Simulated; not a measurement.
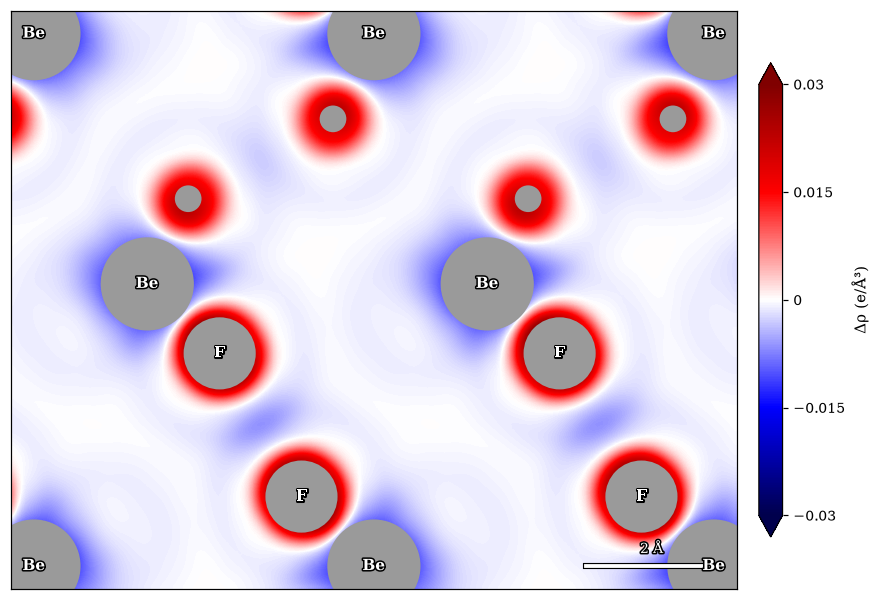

BeF$_{2}$: difference of two self-consistent densities at the same geometry, ρ(r2SCAN) − ρ(PBE), on the (110) plane of the conventional cell. Grey discs cover the cores, where the PAW densities can't be compared. Cores are masked to 0.7 Å (Be) and 0.6 Å (F).

Space group P3_121; not relaxed (largest force 0.4 eV/Å).

Both runs: unnamed code, scalar-relativistic, plane waves and PAW, same cutoff, k-points and PAW files (made with PBE).

```
Be F
1.0
     4.68800    0.00000    0.00000
    -2.34400    4.05993    0.00000
     0.00000    0.00000    5.18500
Be F
3 6
Direct
  0.47000 0.00000 0.33333
  0.00000 0.47000 0.66667
  0.53000 0.53000 0.00000
  0.41900 0.26900 0.21300
  0.73100 0.15000 0.54633
  0.85000 0.58100 0.87967
  0.26900 0.41900 0.78700
  0.15000 0.73100 0.45367
  0.58100 0.85000 0.12033
```

### How does the change of level move the electrons?

Against PBE, and outside the masked cores, the largest gain lies at the edge of the masked core of F, and the largest loss lies at the edge of the masked core of Be.
- Bader charges are Be +1.77 and F −0.88 e with PBE and Be +1.79 and F −0.89 e with r2SCAN.
- At this volume the pressure is 7 GPa with PBE and 3 GPa with r2SCAN.
- The gap on the mesh is 8.61 eV with PBE and 9.40 eV with r2SCAN.

Of two timed runs behind this (inputs of 9 atoms), the shorter took 66 s of wall time and the longer 71 s, on 2 threads of Arm Neoverse N1. Launch command: `dft run input.yaml --threads 2 --pin off --max-ram 4096MiB --backend cpu --events-out ev --progress --plain --runs-dir out`. The hosts were shared, so the times are rough. The program was a development build.
